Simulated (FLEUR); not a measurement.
## TiCo: 5 runs along one coordinate

System: TiCo (2 atoms in the cell).
Method: Kohn-Sham DFT of a periodic cell, PBE, all-electron, spin-polarised (FLEUR MaX-R8.1 (later development tree)).

The 5 runs differ only in the geometry, by an even scaling of the cell at fixed fractional positions. The structure derives from a Materials Project entry.

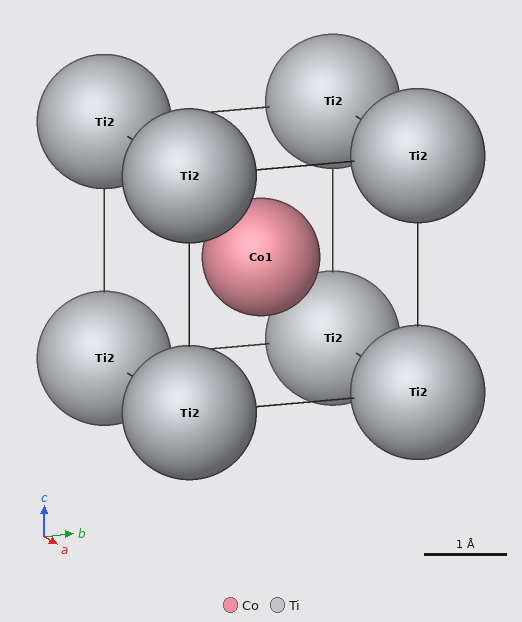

Figure 1. The structure of run 3 (spheres-only view of the cell of the calculation, seen slightly off an axis; atoms are numbered from 1 in the order of the input). An atom can appear more than once, as a periodic image.

**Input of run 3**
```
<?xml version="1.0" encoding="UTF-8" standalone="no"?>
<fleurInput fleurInputVersion="0.39">
   <comment>
      TiCo                                                                                                
   </comment>
   <calculationSetup>
      <cutoffs Kmax="4.47" Gmax="13.9" GmaxXC="13.9" numbands="0"/>
      <scfLoop itmax="60" minDistance="0.00001" maxIterBroyd="15" imix="Anderson" alpha="0.05" precondParam="0.0" spinf="2.0" sdNocoIR="T"/>
      <coreElectrons ctail="T" frcor="F" kcrel="0" coretail_lmax="0"/>
      <xcFunctional name="pbe" relativisticCorrections="F"/>
      <magnetism jspins="2"/>
      <soc l_soc="F" theta="0.0" phi="0.0" spav="F"/>
      <expertModes spex="0" secvar="F"/>
      <geometryOptimization l_f="F" forcealpha="1.0" forcemix="BFGS" epsdisp="0.00001" epsforce="0.00001"/>
      <ldaU l_linMix="F" mixParam="0.05" spinf="1.0"/>
   </calculationSetup>
   <cell>
      <bzIntegration valenceElectrons="29.0" mode="hist" fermiSmearingEnergy="0.00183747">
         <kPointListSelection listName="default-1"/>
         <!-- k-points included here -->
         <xi:include xmlns:xi="http://www.w3.org/2001/XInclude" href="kpts.xml"> </xi:include>
      </bzIntegration>
      <!-- symmetry operations included here -->
      <xi:include xmlns:xi="http://www.w3.org/2001/XInclude" href="sym.xml"> </xi:include>
      <bulkLattice scale="1.0000000000">
         <bravaisMatrix>
            <row-1>    5.6429319487581688     0.0000000000000000     0.0000000000000000</row-1>
            <row-2>    0.0000000000000000     5.6429319487581688     0.0000000000000000</row-2>
            <row-3>    0.0000000000000000     0.0000000000000000     5.6429319487581688</row-3>
         </bravaisMatrix>
      </bulkLattice>
   </cell>
   <atomSpecies>
      <species name="Cobalt (Co2.000" element="Co" atomicNumber="27">
         <mtSphere radius="2.19" gridPoints="747" logIncrement="0.016"/>
         <atomicCutoffs lmax="9" lnonsphr="9"/>
         <electronConfig flipSpins="F">
            <coreConfig>(1s1/2) (2s1/2) (2p1/2) (2p3/2)</coreConfig>
            <valenceConfig>(3s1/2) (3p1/2) (3p3/2) (4s1/2) (3d3/2) (3d5/2)</valenceConfig>
            <stateOccupation state="(3d3/2)" spinUp="1.5" spinDown="1.3"/>
            <stateOccupation state="(3d5/2)" spinUp="3.0" spinDown="1.2"/>
         </electronConfig>
         <energyParameters s="4" p="4" d="3" f="4"/>
         <lo type="SCLO" l="0" n="3" eDeriv="0"/>
         <lo type="SCLO" l="1" n="3" eDeriv="0"/>
         <lo type="SCLO" l="1" n="3" eDeriv="1"/>
         <lo type="SCLO" l="2" n="3" eDeriv="2"/>
         <lo type="SCLO" l="3" n="4" eDeriv="2"/>
      </species>
      <species name="Titanium (1.001" element="Ti" atomicNumber="22">
         <mtSphere radius="2.19" gridPoints="747" logIncrement="0.016"/>
         <atomicCutoffs lmax="9" lnonsphr="9"/>
         <electronConfig flipSpins="F">
            <coreConfig>(1s1/2) (2s1/2) (2p1/2) (2p3/2)</coreConfig>
            <valenceConfig>(3s1/2) (3p1/2) (3p3/2) (4s1/2) (3d3/2) (3d5/2)</valenceConfig>
            <stateOccupation state="(3d3/2)" spinUp="0.4" spinDown="0.4"/>
            <stateOccupation state="(3d5/2)" spinUp="1.1005" spinDown="0.0995"/>
         </electronConfig>
         <energyParameters s="4" p="4" d="3" f="4"/>
         <lo type="SCLO" l="0" n="3" eDeriv="0"/>
         <lo type="SCLO" l="1" n="3" eDeriv="0"/>
         <lo type="SCLO" l="1" n="3" eDeriv="1"/>
         <lo type="SCLO" l="2" n="3" eDeriv="2"/>
         <lo type="SCLO" l="3" n="4" eDeriv="2"/>
      </species>
   </atomSpecies>
   <atomGroups>
      <atomGroup species="Cobalt (Co2.000">
         <relPos label="                   1">1.000/2.000 1.000/2.000 1.000/2.000</relPos>
         <force calculate="T" relaxXYZ="TTT"/>
      </atomGroup>
      <atomGroup species="Titanium (1.001">
         <relPos label="                   2">.0000000000 .0000000000 .0000000000</relPos>
         <force calculate="T" relaxXYZ="TTT"/>
      </atomGroup>
   </atomGroups>
   <output dos="F" band="F" slice="F">
      <checks vchk="F" cdinf="F"/>
      <bandDOS minEnergy="-.5*Htr" maxEnergy="0.5*Htr" sigma="0.015" storeEVData="T"/>
      <vacuumDOS vacdos="F" integ="F" star="F" nstars="0" locx1="0.0" locy1="0.0" locx2="0.0" locy2="0.0" nstm="0" tworkf="0.0"/>
      <unfoldingBand unfoldBand="F" supercellX="1" supercellY="1" supercellZ="1"/>
      <plotting iplot="0" polar="F">
         <plot TwoD="T" vec1="  1.0  0.0  0.0" vec2="  0.0  1.0  0.0" vec3="  0.0  0.0  1.0" zero="  0.0  0.0  0.0" file="plot"/>
      </plotting>
      <chargeDensitySlicing numkpt="0" minEigenval="0.0" maxEigenval="0.0" nnne="0" pallst="F"/>
      <specialOutput eonly="F"/>
      <moessbauerParams electricFieldGradient="T" isomerShift="T" coreHyperfine="T" valenceHyperfine="T"/>
      <magneticCircularDichroism mcd="F" energyLo="-10.0" energyUp="0.0"/>
   </output>
  <!-- We include the file relax.xml here to enable relaxations (see documentation) -->
  <xi:include xmlns:xi="http://www.w3.org/2001/XInclude" href="relax.xml"> <xi:fallback/> </xi:include>
</fleurInput>
```

Command:
```bash
inpgen -f crystal.txt -profile fastHighL; fleur_MPI
```

Lattice vectors (Å) and fractional positions of run 3:
```
   2.986111    0.000000    0.000000
   0.000000    2.986111    0.000000
   0.000000    0.000000    2.986111
Co  0.500000  0.500000  0.500000
Ti  0.000000  0.000000  0.000000
```

Run 2 has the same physical settings and fractional positions; its lattice vectors (Å) are:
```
   2.945753    0.000000    0.000000
   0.000000    2.945753    0.000000
   0.000000    0.000000    2.945753
```

**Results, with one run withheld**

```csv
run,volume per atom (Å³),"free energy per atom, from the lowest run given (meV)"
1,12.515,23.86
2,12.781,?
3,13.313,0.00
4,13.846,12.11
5,14.112,24.96
```

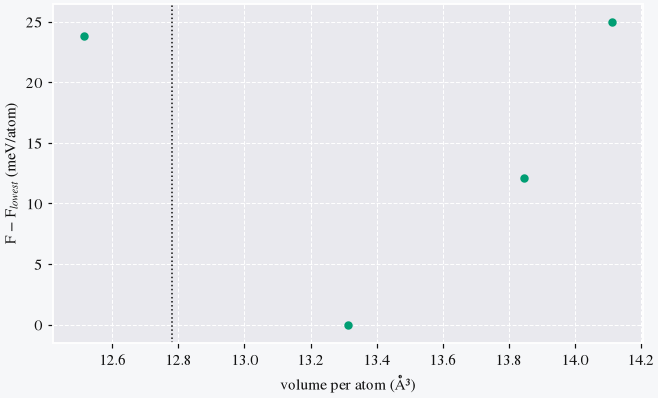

Figure 2. Free energy per atom of the runs given; the dotted line marks run 2.

Fit the runs given and predict run 2.

A quadratic polynomial in V^(−2/3) (the Birch–Murnaghan form), fitted to the 4 runs given, misses them by at most 0.02 meV per atom. With x = V^(−2/3) − 0.17705 Å⁻², it reads F = 0.87322 − 1355 x + 4.8082e+05 x² (meV per atom). At run 2 it gives 9.54 meV per atom, and the run itself gives 9.48. The fit has its minimum at 13.265 Å³ per atom, where V d²F/dV² gives 164 GPa: the bulk modulus at this level, since symmetry fixes the shape and the positions.

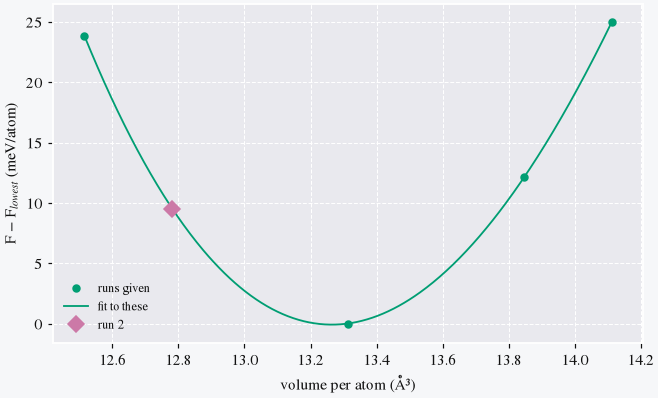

Figure 3. The fit and the withheld run.

**Output (run 2)**
```
Welcome to FLEUR        (www.flapw.de)
      MaX-Release 8.1          (www.max-centre.eu)

 ========== k-point set info ==========
 Selected k-point list: default-1
 k-point list type: mesh
 9 x 9 x 9
 Number of k points: 35

 ------------Calculation Setup---------------------------
 Number of MPI-tasks      :            1
 Number of PE/node        :            1
 Number of OMP-threads    :            1
 Most efficient MPI parallelization for:
           1           5           7          35
 Additional eigenvalue parallelization possible
 Number of basis functions:          350
 Approximate size of matrices (H+S) per k-point:         0.002 GB
 --------------------------------------------------------

 Iteration:     1   Distance:      32.17036951 me/bohr^3

 Iteration:     2   Distance:      27.53640445 me/bohr^3

 Iteration:     3   Distance:      24.47366756 me/bohr^3

 Iteration:     4   Distance:      14.85647539 me/bohr^3

 Iteration:     5   Distance:       8.01779744 me/bohr^3

 Iteration:     6   Distance:      13.05223730 me/bohr^3

 Iteration:     7   Distance:       2.91876288 me/bohr^3

 Iteration:     8   Distance:       3.74720008 me/bohr^3

 Iteration:     9   Distance:       1.89322964 me/bohr^3

 Iteration:    10   Distance:       0.61906855 me/bohr^3

 Iteration:    11   Distance:       0.77348883 me/bohr^3

 Iteration:    12   Distance:       0.49521157 me/bohr^3

 Iteration:    13   Distance:       0.38776152 me/bohr^3

 Iteration:    14   Distance:       0.24648442 me/bohr^3

 Iteration:    15   Distance:       0.15009138 me/bohr^3

 Iteration:    16   Distance:       0.12687099 me/bohr^3

 Iteration:    17   Distance:       0.11755692 me/bohr^3

 Iteration:    18   Distance:       0.08136821 me/bohr^3

 Iteration:    19   Distance:       0.03165566 me/bohr^3

 Iteration:    20   Distance:       0.02596048 me/bohr^3

 Iteration:    21   Distance:       0.01198491 me/bohr^3

 Iteration:    22   Distance:       0.00680015 me/bohr^3

 Iteration:    23   Distance:       0.00427135 me/bohr^3

 Iteration:    24   Distance:       0.00297684 me/bohr^3

 Iteration:    25   Distance:       0.00251955 me/bohr^3

 Iteration:    26   Distance:       0.00097749 me/bohr^3

 Iteration:    27   Distance:       0.00027749 me/bohr^3

 Iteration:    28   Distance:       0.00018050 me/bohr^3

 Iteration:    29   Distance:       0.00002592 me/bohr^3

 Iteration:    30   Distance:       0.00003306 me/bohr^3

 Iteration:    31   Distance:       0.00003342 me/bohr^3

 Iteration:    32   Distance:       0.00003266 me/bohr^3

 Iteration:    33   Distance:       0.00002255 me/bohr^3

 Iteration:    34   Distance:       0.00001472 me/bohr^3

 Iteration:    35   Distance:       0.00000803 me/bohr^3

 ********************************************************************
 Run finished successfully
 Stop message:
   all done
 ********************************************************************
```

Run times: 5 timed runs behind this (PBE equation of state; inputs of 2 atoms) took 1.8 to 2.3 min of wall time each (median 1.9 min), on one thread of Intel Xeon at 2.7 GHz. The hosts were shared with other jobs.
